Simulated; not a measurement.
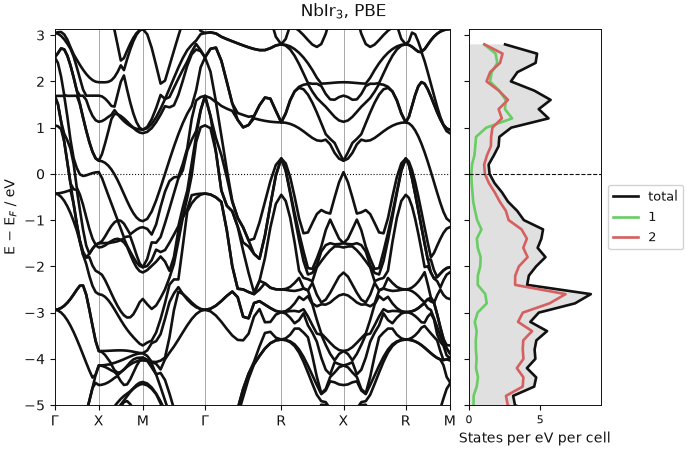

Band structure and density of states. Energies are counted from the Fermi level. The path runs straight from each named point to the next. The partial curves are projected on Löwdin-orthogonalised atomic shells.

Structure: NbIr3, space group Pm-3m (No. 221), 4 atoms in the cell.

DFT, PBE, PAW with the program's default frozen-core files, scalar-relativistic, no spin polarisation, 9×9×9 k mesh, 420 eV cutoff, Fermi-Dirac smearing of 0.03 eV.

Assign each number in the legend. The candidates: Ir 5d, Nb 4d.

1 is Nb 4d; 2 is Ir 5d.

Is there a gap at the Fermi level?

A metal: 5 bands cross the Fermi level along this path.

The cell is at 8 GPa in this functional. Spin-orbit coupling is left out, which matters for Ir.

Run time: the run behind this (4 atoms in its input) took 33 s of wall time on one thread of Arm Neoverse V1. The host was shared, so the time is rough. The program was a development build.
